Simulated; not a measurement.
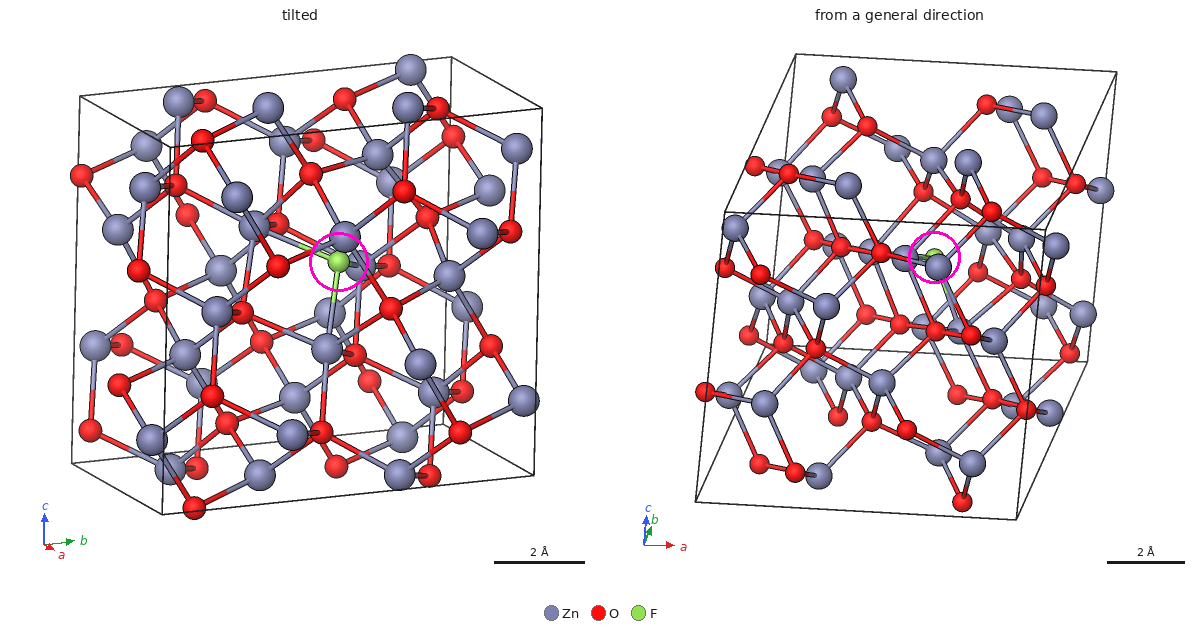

Ball-and-stick model, viewed slightly off an axis and from a general direction. The box is the supercell; atoms on or close to its faces, edges and corners are drawn wherever they repeat. The host is ZnO, in a cell of 48 sites, and the cell carries a charge of -1. A ring marks the defect's site.

Question: What kind of defect was put in?

Answer: An interstitial fluorine atom. It is bonded to three Zn in a trigonal pyramidal arrangement at about 2.0 Å.

The atoms were relaxed in the host's cell with the program, DFT PBE, scalar-relativistic, plane waves, PAW.

A run of the PBE relaxation behind this (49 atoms in its input) took 77 s of wall time on 4 threads of Arm Neoverse V1, with a peak memory of 1.8 GiB. The machine was shared, and the program was a development build.
